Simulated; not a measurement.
System: substitution (removed B, added P) in BP.

Structure:
```xyz
2
Lattice="0.0000 2.2741 2.2741 2.2741 0.0000 2.2741 2.2741 2.2741 0.0000" Properties=species:S:1:pos:R:3 pbc="T T T"
B     0.0000    0.0000    0.0000
P     1.1370    1.1370    1.1370
```

How it was computed, with an electronic-structure code: charge states of a point defect in a periodic supercell, each relaxed, energies over the elements' standard states with the Fermi level at the host's valence band top, point-charge and potential alignment terms added, no band filling term, levels over that top; plane waves with PAW datasets; energies extrapolated to zero smearing. Level: PBE, allowed.

- host atoms in supercell: 32
- wave cutoff: 420 eV
- k mesh: 2×2×2
- occupations: Gaussian
- smearing width: 0.01 eV
- k shift: (0.5, 0.5, 0.5) (mesh steps)
- start displacement: 0.05 Å
- defect kind: substitution
- removed element: B
- added element: P
- defect place: (0, 0, 0) (fraction of the host cell vector)
- host gap: 1.249 eV
- static dielectric xx yy zz: (9.26, 9.26, 9.26)

Predict the formation energy of each charge state against the Fermi level.

The stable charge changes at 0.15 eV (+2/+1) and 0.79 eV (+1/0) above the valence band top. Of the charges run, the lowest is +2 at the valence band top, +1 at mid-gap and 0 at the conduction band bottom, 1.25 eV higher. With the Fermi level at mid-gap the formation energy is 3.1 eV against the elements' standard states.

```
charge  formation energy with the Fermi level at the valence band top (eV)
    +2                                                                2.34
    +1                                                                2.49
     0                                                                3.28
```

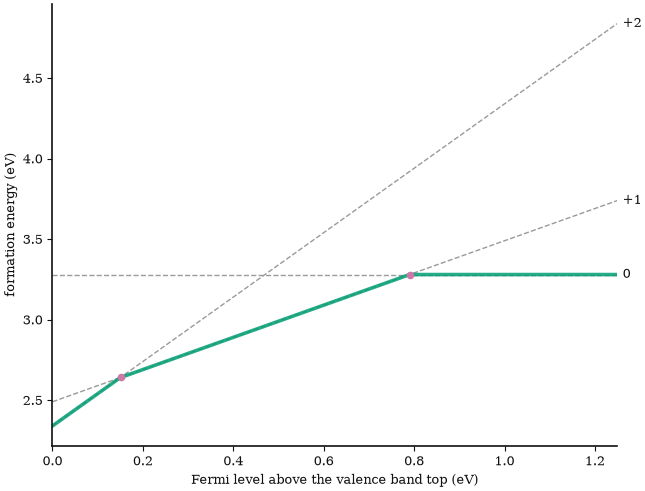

The thick line follows the lowest charge state; the axis spans the host's computed gap.

Limits of the calculation: a crossing between the sampled k points may be missed; charged cell in a neutralising background; coarse k mesh; fractional moment from partly filled bands; narrow smearing for a metal; potential alignment in doubt; random start near the defect, other minima possible; small supercell.

Wall times with 32 atoms in the input: PBE single point, 1.7 s on 4 threads of Arm Neoverse V2; PBE relaxation (3 runs), 19 to 50 s each on 4 threads of Intel Xeon Platinum 8375C (Ice Lake). Launch command of the longest: `dft run input.yaml --threads 4 --pin off --max-ram 10240MiB --backend cpu --events-out ev --progress --plain --runs-dir out`. Each time covers all that its run computed. The machines were shared with other jobs. The program was a development build.
